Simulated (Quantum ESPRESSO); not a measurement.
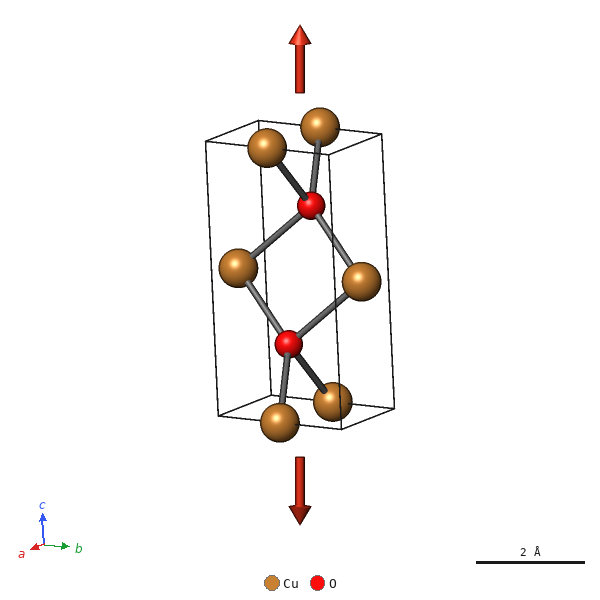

CuO, space group C2/c (No. 15). The run's cell of 4 atoms is drawn unstrained, with atoms on its boundary repeated; the arrows mark the Cartesian direction z, along which it is stretched or compressed while the other dimensions are held. The atoms were relaxed at each strain. The cell is a structure as deposited in the Crystallography Open Database.

Alike in all runs: Quantum ESPRESSO 7.5; functional PBEsol; potentials GBRV 1.5 PBEsol; cutoff 762 eV; k mesh 4 × 4 × 2 on the run's cell of 4 atoms; occupations fermi-dirac, width 0.05 eV; no spin polarisation; no spin-orbit coupling. Stress is positive in compression.

| strain (%) | ΔE (meV/atom) | stress along z (GPa) | stress across, x (GPa) |
| --- | --- | --- | --- |
| −4 | 13.7 | 11.42 | 5.13 |
| −2 | 2.9 | 4.95 | 1.31 |
| −1 | 0.5 | 1.85 | -0.38 |
| 0 | 0.0 | -1.17 | -1.96 |
| +1 | 1.4 | -4.06 | -3.39 |
| +2 | ? | ? | ? |
| +4 | 16.2 | -12.24 | -7.05 |

**Fit the stress along the strain with a parabola, read off its slope at zero strain, and fill in the missing row.**

The slope at zero strain is -296 GPa per unit strain, so the relaxed-ion stiffness of this cell along z (C33 in these Cartesian axes) is about 300 GPa. The fit puts the stress at +2 % at -6.88 GPa. The run gave -6.87 GPa along, -4.72 GPa across and ΔE = 4.6 meV/atom.

**At which strain does the stress along the strained direction vanish?**

Near −0.4 %: the cell as given is stretched along it at this level of theory (-1.2 GPa), so the energy is least there and not at zero.

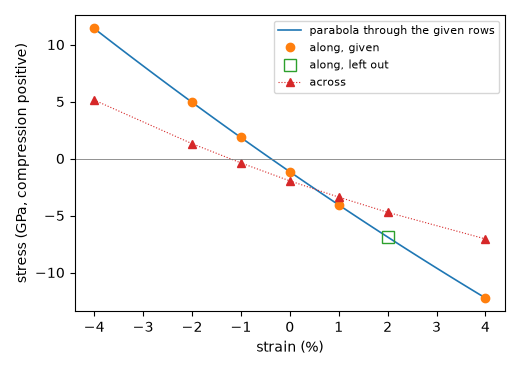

Stress against strain.

Caveat: the run has no spin polarisation, though such a crystal can be magnetic.

Run times: 7 timed runs behind this (PBEsol relaxation; inputs of 4 atoms) needed 57 to 72 s of wall time each (median 59 s), on 2 MPI ranks of Arm Neoverse V2. Launch command: `OMP_NUM_THREADS=1 mpirun -n 2 pw.x -nk 2 -in pw.in > pw.out`. The hosts were shared with other jobs, which can slow a run.
